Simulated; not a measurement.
A series of calculations on BAs

Part 1: Relaxation

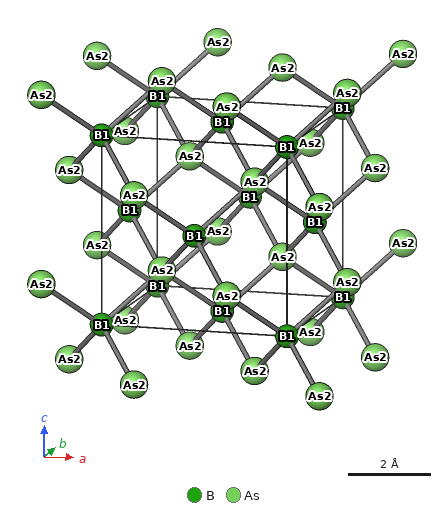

A crystal of BAs (set up in F-43m), before the relaxation. Style: ball-and-stick. Shown: the conventional cell (4 times the calculation's cell), slightly off an axis. Lengths and directions refer to the drawn axes.

Level of theory: DFT PBE, scalar-relativistic, plane waves, PAW.

Input
```yaml
crystal:
  lattice:
    - [0.0, 2.3885, 2.3885]
    - [2.3885, 0.0, 2.3885]
    - [2.3885, 2.3885, 0.0]
  atoms:
    - { symbol: B, position: [0.0, 0.0, 0.0] }
    - { symbol: As, position: [0.75, 0.75, 0.75] }
basis:
  ecutwfc: 420
kpoints:
  mp_grid: { grid: [10, 10, 10] }
hamiltonian:
  xc: pbe
scf:
  occupations: { method: gaussian, width: 0.02 }
output:
  forces: true
  stress: true
  eigenvalues: true
relax:
  adjacent_minimum: "off"
  f_tol: 0.005
  max_steps: 80
  cell: { stress_tol: 0.05 }
```

Launched with:
```bash
dft run input.yaml --threads 1 --pin off --max-ram 2560MiB --backend cpu --events-out ev --progress --plain --runs-dir out
```

What does the optimiser find from here?

After 2 accepted moves (3 points after the start) the energy has fallen by 2.4 meV per atom. All forces vanish by symmetry, so only the cell relaxes. The pressure goes from 2.77 to 0.04 GPa. At 1 point the geometry stayed and the basis and grid were re-selected for the new cell (energy shift of 0.2 meV per atom at most each time). The atoms keep their places relative to the cell (all moves are under 0.005 Å). The volume changes by +2.0 %, with a = b = c 4.777 → 4.809 Å (+0.7 %). Near-neighbour distances that change, for instance: B1–As2 2.069 → 2.082 Å. The space group stays F-43m (No. 216).

Part 2: Relaxation

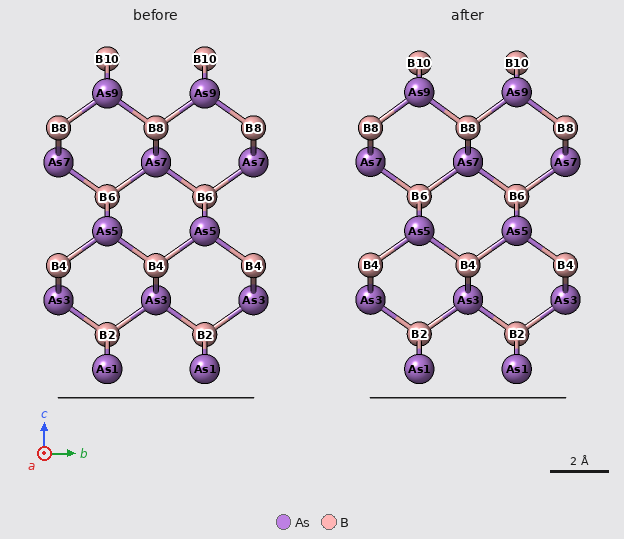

The structure of a slab of composition BAs (cut from the F-43m phase) before (left) and after (right) a relaxation, at one scale.

A ball-and-stick model of the 2 × 2 repeat of the cell, outlined in the plane, without the vacuum, seen along the a axis.

Case: (1 0 0) slab, atoms relaxed. The slab is the (1 0 0) face of BAs.

Level of theory: DFT PBE, scalar-relativistic, plane waves, PAW.

Input
```yaml
crystal:
  lattice:
    - [3.4003508741, 0.0, 0.0]
    - [0.0, 3.4003508741, 0.0]
    - [0.0, 0.0, 25.8198502268]
  atoms:
    - { symbol: As, position: [0.0, 0.5, 0.2904741869] }
    - { symbol: B, position: [0.5, 0.5, 0.3370354787] }
    - { symbol: As, position: [0.5, 0.0, 0.3835967705] }
    - { symbol: B, position: [0.0, 0.0, 0.4301580623] }
    - { symbol: As, position: [0.0, 0.5, 0.4767193541] }
    - { symbol: B, position: [0.5, 0.5, 0.5232806459] }
    - { symbol: As, position: [0.5, 0.0, 0.5698419377] }
    - { symbol: B, position: [0.0, 0.0, 0.6164032295] }
    - { symbol: As, position: [0.0, 0.5, 0.6629645213] }
    - { symbol: B, position: [0.5, 0.5, 0.7095258131] }
basis:
  ecutwfc: 420
kpoints:
  mp_grid: { grid: [8, 8, 1] }
hamiltonian:
  xc: pbe
scf:
  occupations: { method: gaussian, width: 0.05 }
output:
  forces: true
  eigenvalues: true
relax:
  adjacent_minimum: "off"
  f_tol: 0.02
  max_steps: 60
efield:
  axis: 3
  dipole_correction: true
  ramp_width: 0.04
```

Launched with:
```bash
dft run input.yaml --threads 1 --pin off --max-ram 2560MiB --backend cpu --events-out ev --progress --plain --runs-dir out
```

### What changed between the two?

Over 3 accepted moves (4 points after the start) the energy falls by 0.133 eV per cell of the calculation. Largest force component: 1.4 eV/Å at the start, 0.011 eV/Å at the end. 1 step only repeated the SCF at the same geometry. The largest move relative to the structure's centre is that of B10, 0.15 Å along the normal (−c). By element the largest moves are B 0.15 Å, As 0.04 Å. The lattice vectors keep their values. Some distances before and after: As9–B10 2.082 → 1.979 Å, B8–As9 2.082 → 2.107 Å, As1–B2 2.082 → 2.093 Å, As7–B8 2.082 → 2.071 Å. Among the angles between lasting bonds that change: B10–As9–B10 109.5° → 118.5°, As9–B10–As9 109.5° → 118.5°. The run took 5.6 min on 1 thread of Intel(R) Xeon(R) Processor @ 2.50GHz (Skylake/Cascade Lake), on a shared host, peak memory 0.66 GiB.

Part 3: A change

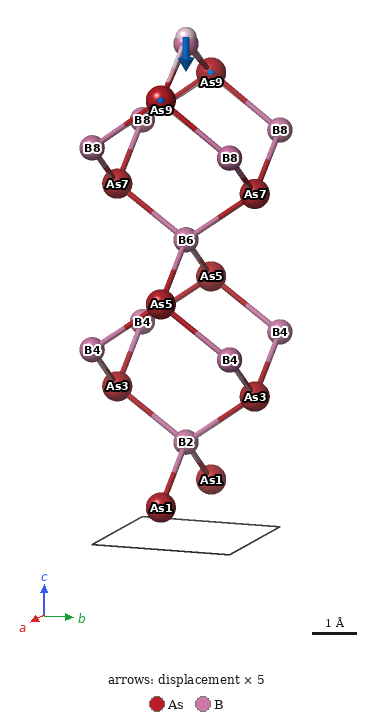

A (1 0 0) slab of BAs as cut from the relaxed bulk, drawn pale, and a changed version of it, drawn solid. The blue arrows show how the atoms are displaced, magnified 5 times. The picture is a ball-and-stick view of the cell of the calculation, outlined in the plane, without the vacuum, seen slightly off an axis.

These are results of an electronic-structure code, DFT PBE, scalar-relativistic, plane waves, PAW, not measurements. (plane-wave cutoff 420 eV; occupations gaussian; no spin polarisation) The k-mesh is chosen for each cell (10×10×10, 8×8×1). Smearing widths differ between the runs.

### What was done to the structure, and with what result?

The atoms of the slab are relaxed at the bulk's in-plane cell. The surface energy (mean of the two faces) falls from 3.05 to 2.96 J/m². The top spacing, between the B and As planes, goes from 1.20 to 1.01 Å (−15.8 %), the bottom one (As to B) from 1.20 to 1.22 Å (+1.6 %). The work function of the top face goes from 5.75 to 5.39 eV. The cell doesn't change. A B atom moves most relative to the structure's centre: 0.16 Å along the normal (−c). Largest moves by element: B 0.16 Å, As 0.03 Å. Near-neighbour distances before and after: As–B 2.082 → 1.979 to 2.107 Å.
